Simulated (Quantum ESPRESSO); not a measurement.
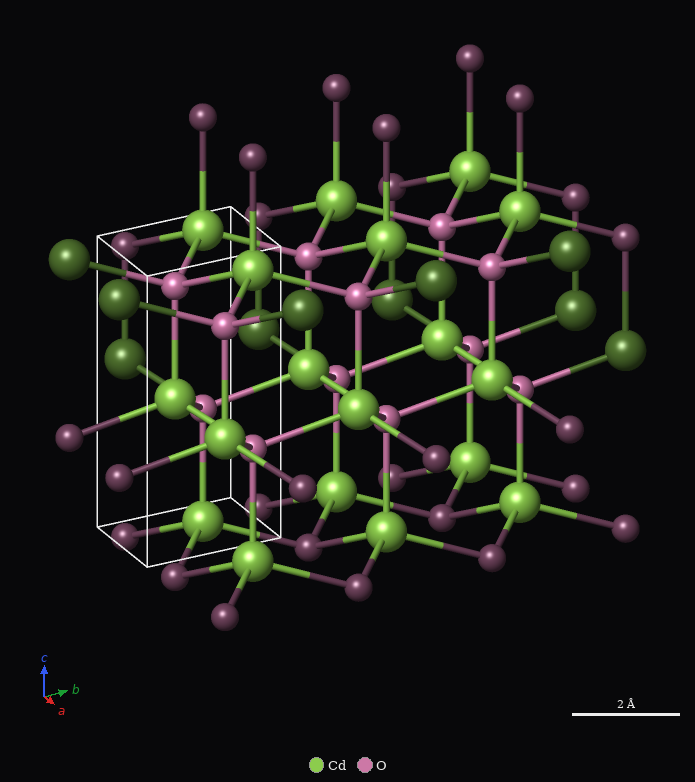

The structure as given in the input (ball-and-stick view of the cell of the calculation, repeated 2 × 3 × 1, seen slightly off an axis; neighbours outside the cell are drawn fainter). Near neighbours in the crystal (not all of them lie inside the picture): Cd has 4 O at 2.16 to 2.17 Å; O has 4 Cd at 2.16 to 2.17 Å.

**Run report: CdO, single-point calculation (part 1 of 2)**

System: CdO (P6₃mc, 4 atoms in the cell).
Method: Kohn-Sham DFT of a periodic cell, PBE, SSSP 1.3 efficiency PBE, no spin polarisation (Quantum ESPRESSO 7.5).

The structure derives from a Materials Project entry. The volume is scaled by 0.94.

Output:
```
This program is part of the open-source Quantum ESPRESSO suite
     for quantum simulation of materials; please cite
         "P. Giannozzi et al., J. Phys.:Condens. Matter 21 395502 (2009);
         "P. Giannozzi et al., J. Phys.:Condens. Matter 29 465901 (2017);
         "P. Giannozzi et al., J. Chem. Phys. 152 154105 (2020);
          URL
     in publications or presentations arising from this work. More details at

     file Cd.pbe-dn-rrkjus_psl.0.3.1.UPF: wavefunction(s)  4D renormalized
     file O.pbe-n-kjpaw_psl.0.1.UPF: wavefunction(s)  2P renormalized
     Message from routine setup:
     using ibrav=0 with symmetry is DISCOURAGED, use correct ibrav instead

     G-vector sticks info
     --------------------
     sticks:   dense  smooth     PW     G-vecs:    dense   smooth      PW
     Sum        1507     745    211                74359    26225    4127

     Using Slab Decomposition

     bravais-lattice index     =            0
     lattice parameter (alat)  =       6.7454  a.u.
     unit-cell volume          =     417.8565 (a.u.)^3
     number of atoms/cell      =            4
     number of atomic types    =            2
     number of electrons       =        36.00
     number of Kohn-Sham states=           26
     kinetic-energy cutoff     =      60.0000  Ry
     charge density cutoff     =     480.0000  Ry
     scf convergence threshold =      8.0E-10
     mixing beta               =       0.5000
     number of iterations used =            8  plain     mixing
     Exchange-correlation= SLA  PW   PBX  PBC
                           (   1   4   3   4   0   0   0)

     celldm(1)=   6.745394  celldm(2)=   0.000000  celldm(3)=   0.000000
     celldm(4)=   0.000000  celldm(5)=   0.000000  celldm(6)=   0.000000

     crystal axes: (cart. coord. in units of alat)
               a(1) = (   1.000000   0.000000   0.000000 )
               a(2) = (  -0.500000   0.866025   0.000000 )
               a(3) = (   0.000000   0.000000   1.572080 )

     reciprocal axes: (cart. coord. in units 2 pi/alat)
               b(1) = (  1.000000  0.577350 -0.000000 )
               b(2) = (  0.000000  1.154701  0.000000 )
               b(3) = (  0.000000 -0.000000  0.636100 )

     PseudoPot. # 1 for Cd read from file:
     Cd.pbe-dn-rrkjus_psl.0.3.1.UPF
     Pseudo is Ultrasoft + core correction, Zval = 12.0
     Generated using "atomic" code by A. Dal Corso  v.5.0.99 svn rev. 10869
     Using radial grid of 1239 points,  6 beta functions with:
                l(1) =   0
                l(2) =   0
                l(3) =   1
                l(4) =   1
                l(5) =   2
                l(6) =   2
     Q(r) pseudized with 0 coefficients

     PseudoPot. # 2 for O  read from file:
     O.pbe-n-kjpaw_psl.0.1.UPF
     Pseudo is Projector augmented-wave + core cor, Zval =  6.0
     Generated using "atomic" code by A. Dal Corso  v.5.0.99 svn rev. 10869
     Shape of augmentation charge: BESSEL
     Using radial grid of 1095 points,  4 beta functions with:
                l(1) =   0
                l(2) =   0
                l(3) =   1
                l(4) =   1
     Q(r) pseudized with 0 coefficients

     atomic species   valence    mass     pseudopotential
     Cd               12.00   112.41400     Cd( 1.00)
     O                 6.00    15.99900     O ( 1.00)

     12 Sym. Ops. (no inversion) found ( 6 have fractional translation)

   Cartesian axes

     site n.     atom                  positions (alat units)
         1        Cd     tau(   1) = (  -0.0000000   0.5773503   1.5699759  )
         2        Cd     tau(   2) = (   0.5000000   0.2886751   0.7839358  )
         3        O      tau(   3) = (  -0.0000000   0.5773503   0.6071978  )
         4        O      tau(   4) = (   0.5000000   0.2886751   1.3932379  )

     number of k points=    30  Fermi-Dirac smearing, width (Ry)=  0.0037
                       cart. coord. in units 2pi/alat
        k(    1) = (   0.0000000   0.0000000   0.0000000), wk =   0.0062500
        k(    2) = (   0.0000000   0.0000000   0.1272200), wk =   0.0125000
        k(    3) = (   0.0000000   0.0000000   0.2544400), wk =   0.0125000
        k(    4) = (   0.0000000   0.1443376   0.0000000), wk =   0.0375000
        k(    5) = (   0.0000000   0.1443376   0.1272200), wk =   0.0750000
        k(    6) = (   0.0000000   0.1443376   0.2544400), wk =   0.0750000
        k(    7) = (   0.0000000   0.2886751   0.0000000), wk =   0.0375000
        k(    8) = (   0.0000000   0.2886751   0.1272200), wk =   0.0750000
        k(    9) = (   0.0000000   0.2886751   0.2544400), wk =   0.0750000
        k(   10) = (   0.0000000   0.4330127   0.0000000), wk =   0.0375000
        k(   11) = (   0.0000000   0.4330127   0.1272200), wk =   0.0750000
        k(   12) = (   0.0000000   0.4330127   0.2544400), wk =   0.0750000
        k(   13) = (   0.0000000  -0.5773503   0.0000000), wk =   0.0187500
        k(   14) = (   0.0000000  -0.5773503   0.1272200), wk =   0.0375000
        k(   15) = (   0.0000000  -0.5773503   0.2544400), wk =   0.0375000
        k(   16) = (   0.1250000   0.2165064   0.0000000), wk =   0.0375000
        k(   17) = (   0.1250000   0.2165064   0.1272200), wk =   0.0750000
        k(   18) = (   0.1250000   0.2165064   0.2544400), wk =   0.0750000
        k(   19) = (   0.1250000   0.3608439   0.0000000), wk =   0.0750000
        k(   20) = (   0.1250000   0.3608439   0.1272200), wk =   0.1500000
        k(   21) = (   0.1250000   0.3608439   0.2544400), wk =   0.1500000
        k(   22) = (   0.1250000   0.5051815   0.0000000), wk =   0.0750000
        k(   23) = (   0.1250000   0.5051815   0.1272200), wk =   0.1500000
        k(   24) = (   0.1250000   0.5051815   0.2544400), wk =   0.1500000
        k(   25) = (   0.2500000   0.4330127   0.0000000), wk =   0.0375000
        k(   26) = (   0.2500000   0.4330127   0.1272200), wk =   0.0750000
        k(   27) = (   0.2500000   0.4330127   0.2544400), wk =   0.0750000
        k(   28) = (   0.2500000   0.5773503   0.0000000), wk =   0.0375000
        k(   29) = (   0.2500000   0.5773503   0.1272200), wk =   0.0750000
        k(   30) = (   0.2500000   0.5773503   0.2544400), wk =   0.0750000

     Dense  grid:    74359 G-vectors     FFT dimensions: (  48,  48,  80)

     Smooth grid:    26225 G-vectors     FFT dimensions: (  36,  36,  54)

     Initial potential from superposition of free atoms

     starting charge      35.9902, renormalised to      36.0000
     Starting wfcs are   26 randomized atomic wfcs

     Self-consistent Calculation

     iteration #  1     ecut=    60.00 Ry     beta= 0.50
     Davidson diagonalization with overlap
     ethr =  1.00E-02,  avg # of iterations =  4.6

     total energy              =    -327.47667612 Ry
     estimated scf accuracy    <       0.90404458 Ry

     iteration #  2     ecut=    60.00 Ry     beta= 0.50
     Davidson diagonalization with overlap
     ethr =  2.51E-03,  avg # of iterations =  2.0

     total energy              =    -327.72832213 Ry
     estimated scf accuracy    <       0.45435024 Ry

     iteration #  3     ecut=    60.00 Ry     beta= 0.50
     Davidson diagonalization with overlap
     ethr =  1.26E-03,  avg # of iterations =  2.0

     total energy              =    -327.81641699 Ry
     estimated scf accuracy    <       0.01073074 Ry

     iteration #  4     ecut=    60.00 Ry     beta= 0.50
     Davidson diagonalization with overlap
     ethr =  2.98E-05,  avg # of iterations =  4.6

     total energy              =    -327.81845362 Ry
     estimated scf accuracy    <       0.00191597 Ry

     iteration #  5     ecut=    60.00 Ry     beta= 0.50
     Davidson diagonalization with overlap
     ethr =  5.32E-06,  avg # of iterations =  2.5

     total energy              =    -327.81866915 Ry
     estimated scf accuracy    <       0.00004714 Ry

     iteration #  6     ecut=    60.00 Ry     beta= 0.50
     Davidson diagonalization with overlap
     ethr =  1.31E-07,  avg # of iterations =  3.7

     total energy              =    -327.81869335 Ry
     estimated scf accuracy    <       0.00000909 Ry

     iteration #  7     ecut=    60.00 Ry     beta= 0.50
     Davidson diagonalization with overlap
     ethr =  2.53E-08,  avg # of iterations =  2.3

     total energy              =    -327.81869485 Ry
     estimated scf accuracy    <       0.00000501 Ry

     iteration #  8     ecut=    60.00 Ry     beta= 0.50
     Davidson diagonalization with overlap
     ethr =  1.39E-08,  avg # of iterations =  1.9

     total energy              =    -327.81869555 Ry
     estimated scf accuracy    <       0.00000003 Ry

     iteration #  9     ecut=    60.00 Ry     beta= 0.50
     Davidson diagonalization with overlap
     ethr =  9.52E-11,  avg # of iterations =  5.4

     total energy              =    -327.81869562 Ry
     estimated scf accuracy    <          5.6E-09 Ry

     iteration # 10     ecut=    60.00 Ry     beta= 0.50
     Davidson diagonalization with overlap
     ethr =  1.55E-11,  avg # of iterations =  2.6

     total energy              =    -327.81869562 Ry
     estimated scf accuracy    <          5.0E-09 Ry

     iteration # 11     ecut=    60.00 Ry     beta= 0.50
     Davidson diagonalization with overlap
     ethr =  1.38E-11,  avg # of iterations =  2.0

     total energy              =    -327.81869562 Ry
     estimated scf accuracy    <          1.1E-09 Ry

     iteration # 12     ecut=    60.00 Ry     beta= 0.50
     Davidson diagonalization with overlap
     ethr =  3.18E-12,  avg # of iterations =  2.0

     End of self-consistent calculation

          k = 0.0000 0.0000 0.0000 (  3297 PWs)   bands (ev):

    -9.9022  -9.5719   0.2159   0.2159   0.3252   0.4038   0.4038   1.1446
     1.1446   1.4434   1.4434   1.5892   3.0541   6.6623   6.6623   7.0934
     7.2508   7.3818   7.3818  11.5317  14.1620  19.3602  19.3602  20.1848
    20.1848  20.6994

          k = 0.0000 0.0000 0.1272 (  3290 PWs)   bands (ev):

    -9.8680  -9.6004   0.2225   0.2225   0.3288   0.3742   0.3742   1.1776
     1.1844   1.1844   1.4267   1.4267   3.6489   6.3624   6.7319   6.7319
     7.3145   7.3145   8.1049  11.1243  14.6120  19.3375  19.3375  19.3880
    19.9691  19.9691

          k = 0.0000 0.0000 0.2544 (  3266 PWs)   bands (ev):

    -9.7807  -9.6783   0.2515   0.2515   0.3093   0.3093   0.4032   0.6711
     1.2772   1.2772   1.3701   1.3701   4.6406   5.5609   6.9136   6.9136
     7.1365   7.1365   9.1584  10.2250  15.7292  17.3765  19.3707  19.3707
    19.5949  19.5949

          k = 0.0000 0.1443 0.0000 (  3303 PWs)   bands (ev):

    -9.8610  -9.5558   0.2174   0.2745   0.3885   0.4506   0.4868   1.1075
     1.1400   1.2900   1.4535   1.7407   3.1952   6.1279   6.4208   6.4739
     7.1296   7.2687   8.2669  12.0603  14.2370  17.8123  19.2395  19.2908
    20.5230  20.9200

          k = 0.0000 0.1443 0.1272 (  3298 PWs)   bands (ev):

    -9.8290  -9.5817   0.2265   0.2842   0.3749   0.4251   0.4556   1.0772
     1.1670   1.1793   1.4332   1.5451   3.7466   6.0202   6.3188   6.5523
     7.1020   7.1956   8.6434  11.5864  14.7108  17.8953  19.0350  19.2486
    19.4803  20.1807

          k = 0.0000 0.1443 0.2544 (  3286 PWs)   bands (ev):

    -9.7478  -9.6531   0.2670   0.3204   0.3341   0.3856   0.4407   0.6657
     1.2724   1.2826   1.3696   1.4089   4.6667   5.4595   6.5332   6.7553
     6.8597   7.0012   9.5476  10.6167  15.7959  17.3157  18.2995  18.7111
    19.3504  19.6641

          k = 0.0000 0.2887 0.0000 (  3274 PWs)   bands (ev):

    -9.7586  -9.5207   0.2734   0.3946   0.5004   0.6390   0.7038   1.0315
     1.1726   1.1787   1.4730   1.8553   3.5636   5.0267   5.6404   6.0102
     6.8754   6.9784   9.4771  13.1751  14.4448  15.9043  17.9186  19.2533
    19.3683  20.5279
```

Cost: a run of the PBE single point behind this (4 atoms in its input) took 67 s of wall time on one thread of Arm Neoverse V1. The command was `OMP_NUM_THREADS=1 pw.x -in pw.in > pw.out`. The host was shared with other jobs, which can slow a run.
